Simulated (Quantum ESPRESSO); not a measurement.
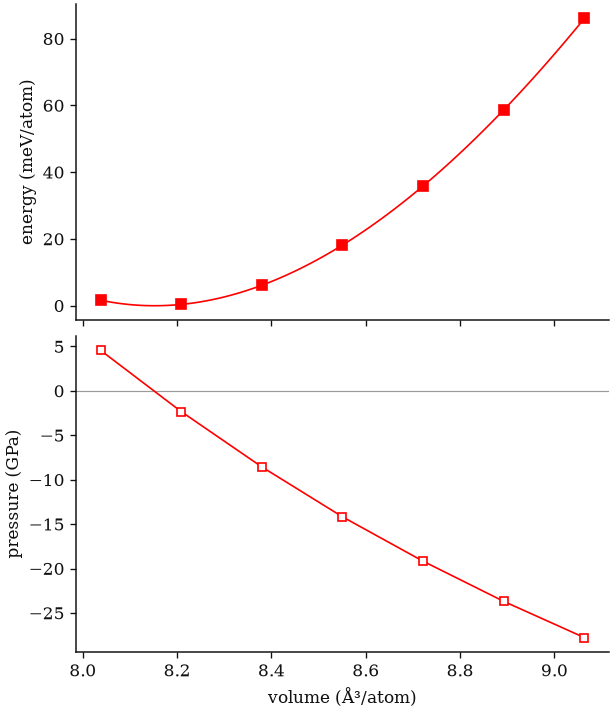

Plotted: energy and pressure against volume for CrB, space group Cmcm (No. 63).

Starting cell:
```
Cr B
1.0
     1.48450   -3.92900    0.00000
     1.48450    3.92900    0.00000
     0.00000    0.00000    2.93200
Cr B
2 2
Direct
  0.14450 0.85550 0.25000
  0.85550 0.14450 0.75000
  0.43500 0.56500 0.25000
  0.56500 0.43500 0.75000
```

Computed with Quantum ESPRESSO 7.5: plane-wave DFT, collinear spins; energies at scaled volumes of the given cell, shape and fractions fixed, counted from the fit's minimum, third-order Birch-Murnaghan fit. Level: PBEsol, collinear spin.

- k mesh: 10×10×9
- occupations: Fermi–Dirac
- smearing width: 0.05 eV
- potentials: GBRV 1.5 PBEsol
- wave cutoff: 612.3 eV
- density cutoff: 4898 eV

Q: How stiff is the solid, and where is its volume at rest?

A: A third-order Birch–Murnaghan fit gives V0 = 8.15 Å³/atom, B0 = 324 GPa and B′ = 4.1.

Q: Read off the course of the pressure.

A: It falls from 4.57 GPa at volume 8.0376 Å³/atom to −27.78 GPa at 9.0636 Å³/atom, and changes sign near 8.15 Å³/atom.

Keep in mind: the atomic fractions, and in a volume scan the shape, are frozen while scaling, which makes layered, chain and framework solids too stiff.

The computed values:

| volume (Å³/atom) | energy (meV/atom) | pressure (GPa) |
| --- | --- | --- |
| 8.0376 | 1.67 | 4.57 |
| 8.2086 | 0.39 | −2.33 |
| 8.3796 | 6.12 | −8.56 |
| 8.5506 | 18.15 | −14.18 |
| 8.7216 | 35.86 | −19.18 |
| 8.8926 | 58.66 | −23.70 |
| 9.0636 | 86.05 | −27.78 |

The PBEsol equation of state behind this (4 atoms in its input) took 17 min on 2 MPI ranks of Arm Neoverse V2. Command: `OMP_NUM_THREADS=1 mpirun -n 2 pw.x -nk 2 -in pw.in > pw.out`. The host was shared with other jobs, which can slow a run.
